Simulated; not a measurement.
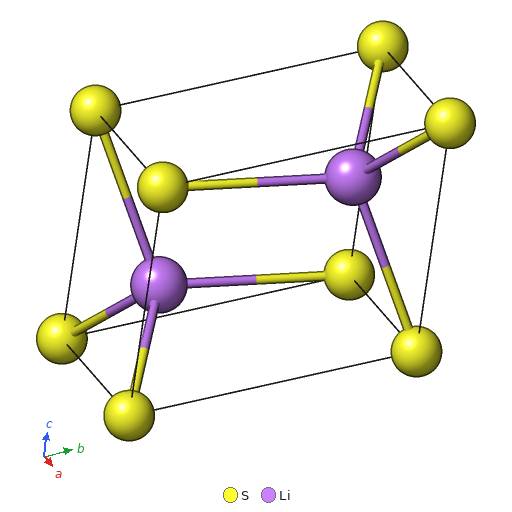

System: Li₂S, space group Fm-3m (No. 225). The picture shows the cell.

Starting cell:
```
CELL_PARAMETERS angstrom
0.00000 2.84450 2.84450
2.84450 0.00000 2.84450
2.84450 2.84450 0.00000
ATOMIC_POSITIONS crystal
S 0.00000 0.00000 0.00000
Li 0.75000 0.75000 0.75000
Li 0.25000 0.25000 0.25000
```

Calculation: plane-wave DFT, no spin polarisation; elastic constants in Voigt order on the axes of the given cell. Level: LDA.

```tsv
setting	value
k mesh	6×6×6
occupations	fixed
potentials	built-in PAW
wave cutoff	420 eV
density cutoff	1680 eV
program settings	xc grid level 1
```

What does the calculation give for the sound velocities against the direction of travel in the xy and xz planes, from the elastic constants and the density?

Along x the longitudinal wave runs at 6.94 km/s and the transverse ones at 4.41 and 4.41 km/s, the same along y and z; along x + y they run at 6.90, 4.48 and 4.41 km/s (density 1.66 g/cm³). Over all directions E runs from 74 to 76 GPa, a ratio of 1.02, so the solid is nearly isotropic. E is 76 GPa along x, y and z alike, and 74 GPa along the body diagonal x + y + z. The Hill averages are K = 36 GPa and G = 33 GPa; K/G = 1.09.

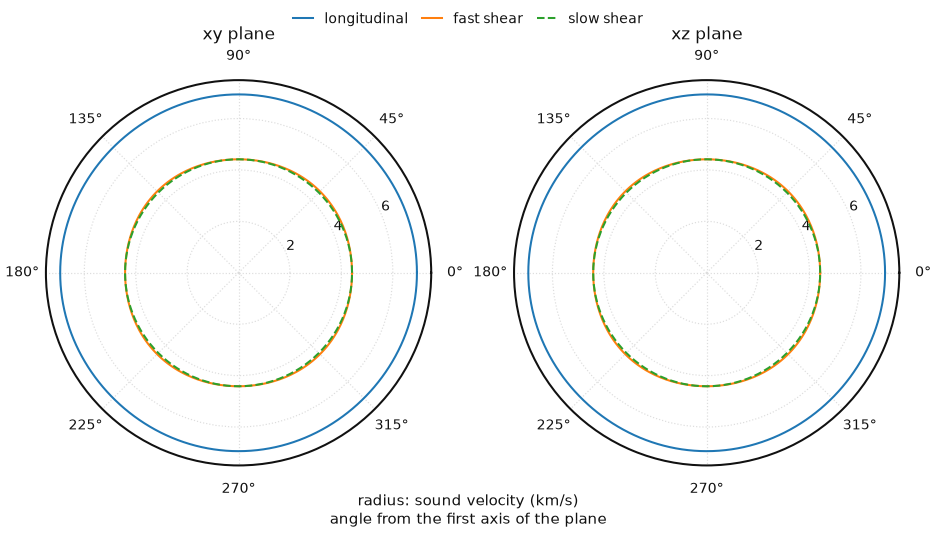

Time and hardware: the LDA elastic-constant run behind this (3 atoms in its input) needed 4.7 s (wall time) on 2 threads of Intel Xeon Platinum 8175M (Skylake/Cascade Lake), with a peak memory of 0.35 GiB. Launch command: `dft run input.yaml --threads 2 --pin off --max-ram 5632MiB --backend cpu --events-out ev --progress --plain --runs-dir out`. The host was shared, and the program was a development build.
